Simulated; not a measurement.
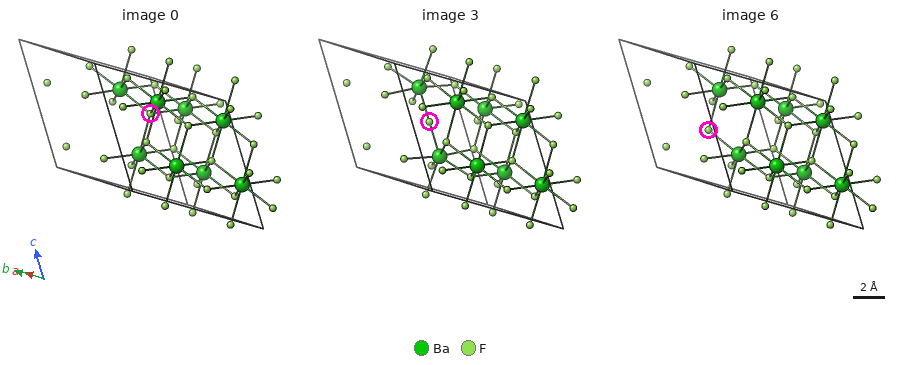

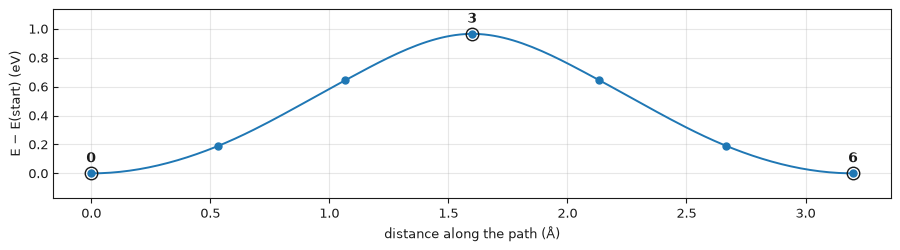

A search for the minimum-energy path of a defect cell of composition Ba8F15 with an F vacancy (23 atoms in the cell) by the nudged elastic band. Images are numbered from 0 (start) to 6 (end). Style: ball-and-stick. Shown: the reduced simulation cell (origin moved), from a free direction. The moving atom is ringed, with any periodic copies. Lengths and directions refer to the drawn axes. Bonds to atoms that aren't drawn are left out.

All numbers below come from DFT, PAW plane waves, PBE. Set-up: plane-wave cutoff 420 eV; k-point mesh 2 × 2 × 2; Fermi-Dirac smearing 0.05 eV; 5 movable images; climbing image; force threshold 0.05 eV/Å; iteration limit 40.

Read off the barrier and say what moves.

Answer. It is a vacancy jump: a nearby atom moves into the empty site and leaves its own site empty. An F atom travels furthest, 3.10 Å from end to end, along [1 1 −1], on a straight line. At the highest image its nearest neighbour (Ba) is 2.39 Å away, against 2.71 Å at the start, and the surrounding atoms stand up to 0.15 Å off the mean of their end positions. The barrier is about 0.97 eV in both directions, with image 3 at the top; the ends have the same energy. The band converged in 6 iterations. The largest component of the band force went from 1.6 to 0.042 eV/Å. The climbing image converged on the top of the path. Its curvatures weren't checked.

Limits of the set-up: the cell has an odd number of electrons but was run without spin polarisation.

The run behind this (23 atoms in its input) took 11 min of wall time on 4 threads of Arm Neoverse V1, with a peak memory of 3.1 GiB. Launch command: `dft run input.yaml --threads 4 --pin off --max-ram 8192MiB --backend cpu --events-out ev --progress --plain --runs-dir out`. The host was shared with other jobs. The program was a development build.
